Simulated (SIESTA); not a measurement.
# TiO$_{2}$: 7 runs along one coordinate

System: TiO$_{2}$ (I4₁/amd, 6 atoms in the cell).
Method: Kohn-Sham DFT of a periodic cell, PBEsol, PseudoDojo 0.4 standard, converted to PSML, no spin polarisation (SIESTA 5.4.2).

The 7 runs differ only in the geometry, by an even scaling of the cell at fixed fractional positions. The structure derives from an entry of the Crystallography Open Database.

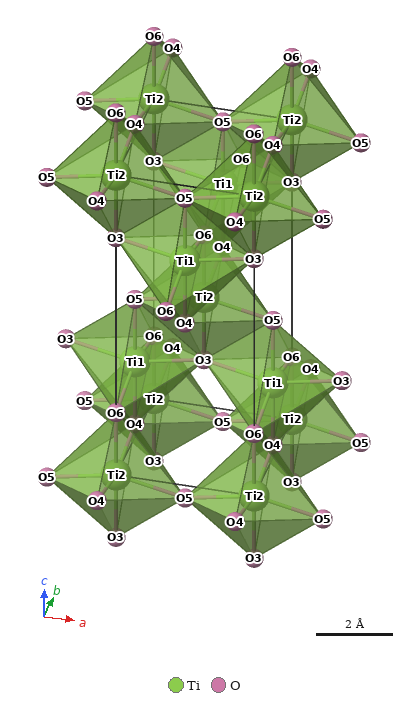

Figure 1. The structure of run 4 (polyhedral view of the cell 2 times as large as that of the calculation, set on its symmetry axes, seen at an oblique angle; polyhedra are completed across the faces of the cell; atoms are numbered from 1 in the order of the input). An atom can appear more than once, as a periodic image.

**Input of run 4**
```
SystemName                      Anatase
SystemLabel                     TiO2
NumberOfSpecies                 2
NumberOfAtoms                   6
%block ChemicalSpeciesLabel
  1  22 Ti
  2   8 O
%endblock ChemicalSpeciesLabel

LatticeConstant                 1.0 Ang
%block LatticeVectors
    -1.8921000000     1.8921000000     4.7573000000
     1.8921000000    -1.8921000000     4.7573000000
     1.8921000000     1.8921000000    -4.7573000000
%endblock LatticeVectors
AtomicCoordinatesFormat         Fractional
%block AtomicCoordinatesAndAtomicSpecies
     0.7500000000     0.2500000000     0.5000000000  1  Ti
     0.0000000000     0.0000000000     0.0000000000  1  Ti
     0.7919000000     0.7919000000     0.0000000000  2  O
     0.5419000000     0.0419000000     0.5000000000  2  O
     0.9581000000     0.4581000000     0.5000000000  2  O
     0.2081000000     0.2081000000     0.0000000000  2  O
%endblock AtomicCoordinatesAndAtomicSpecies

%block kgrid.MonkhorstPack
    8   0   0  0.0
    0   8   0  0.0
    0   0   8  0.0
%endblock kgrid.MonkhorstPack
XC.Functional                   GGA
XC.Authors                      PBEsol
PAO.BasisSize                   DZP
PAO.EnergyShift                 0.003 Ry
Mesh.Cutoff                     800 Ry
OccupationFunction              FD
ElectronicTemperature           0.05 eV
MaxSCFIterations                120
SCF.MustConverge                false
SCF.Mixer.Method                Pulay
SCF.Mixer.Weight                0.25
SCF.Mixer.History               8
SCF.DM.Tolerance                5.0e-05
SCF.H.Tolerance                 1.0e-03 eV
WriteForces                     true
Charge.Mulliken                 end
%block PAO.Basis
  Ti 5
  n=3 0 2
    3.151 0.000
  n=4 0 2
    8.703 0.000
  n=3 1 2
    3.568 0.000
  n=4 1 1
    8.703
  n=3 2 2
    6.267 0.000
%endblock PAO.Basis
```

Command:
```bash
siesta TiO2.fdf > TiO2.out 2>&1
```

Run 5 differs from it as follows:
```diff
-    -1.8921000000     1.8921000000     4.7573000000
-     1.8921000000    -1.8921000000     4.7573000000
-     1.8921000000     1.8921000000    -4.7573000000
+    -1.9046308288     1.9046308288     4.7888062162
+     1.9046308288    -1.9046308288     4.7888062162
+     1.9046308288     1.9046308288    -4.7888062162
```

**Results, with one run withheld**

```tsv
run	volume per atom (Å³)	free energy per atom, from the lowest run given (meV)	pressure (GPa)	gap on the mesh (eV)
1	10.673	44.79	19.01	2.11
2	10.900	22.13	13.09	2.07
3	11.127	7.45	7.72	2.03
4	11.354	0.00	2.89	1.99
5	11.581	?	?	?
6	11.808	3.80	−5.36	1.91
7	12.035	13.98	−8.93	1.87
```

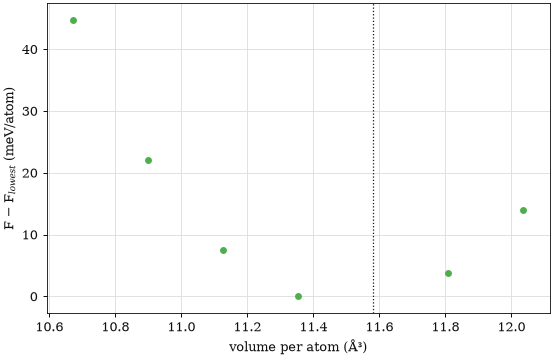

Figure 2. Free energy per atom of the runs given; the dotted line marks run 5.

Fit the runs given and predict run 5.

A cubic polynomial in V^(−2/3) (the Birch–Murnaghan form), fitted to the 6 runs given, misses them by at most 0.03 meV per atom. With x = V^(−2/3) − 0.19859 Å⁻², it reads F = 1.1499 + 2146.2 x + 4.5595e+05 x² + 1.8895e+05 x³ (meV per atom). At run 5 it gives −1.03 meV per atom, and the run itself gives −1.07. The slope of the fit gives a pressure −dF/dV of −1.43 GPa there, and the run prints −1.45 GPa. The fit has its minimum at 11.504 Å³ per atom, where V d²F/dV² gives 217 GPa. Cell shape and fractional positions are held, so this is the stiffness under even scaling; the relaxed bulk modulus wasn't computed. The gap on the mesh goes, without turning, from 2.11 eV in run 1 to 1.87 eV in run 7; run 5 has 1.95 eV. These are gaps of this functional on this mesh, which can miss the band edges; they aren't the measured gap.

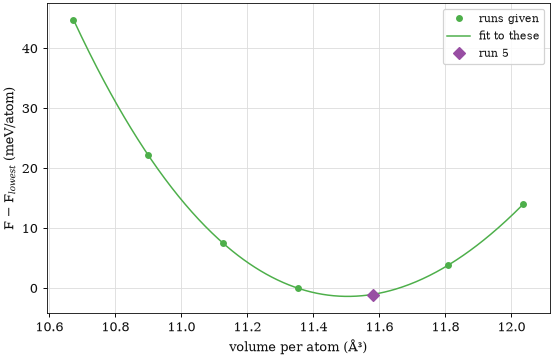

Figure 3. The fit and the withheld run.

**Some lines of the output (run 5)**
```
[...]
outcell: Cell volume (Ang**3)        :     69.4878
stepf: Fermi-Dirac step function
siesta: Etot    =     -5008.088940
siesta: FreeEng =     -5008.088940
        iscf     Eharris(eV)        E_KS(eV)     FreeEng(eV)     dDmax    Ef(eV) dHmax(eV)
siesta: E_KS(eV) =            -5029.7668
siesta: E_KS - E_eggbox =     -5029.7668
siesta: Etot    =     -5029.766802
siesta: FreeEng =     -5029.766802
siesta:         Fermi =      -7.530558
siesta: Cell volume =         69.487850 Ang**3
    Orbital volume contribution        =           4.125867 eV
```

Notes: Points of doubt noted for this run: mulliken charges of long orbitals. With a small basis of atomic orbitals these values can differ much from converged plane-wave results.

Run times: 7 timed runs behind this (PBEsol single point; inputs of 6 atoms) took 2 to 2.5 min of wall time each (median 2.3 min), on one thread of Arm Neoverse V1. Launch command of the longest: `siesta < TiO2.fdf > TiO2.out 2>&1`. The hosts were shared with other jobs.
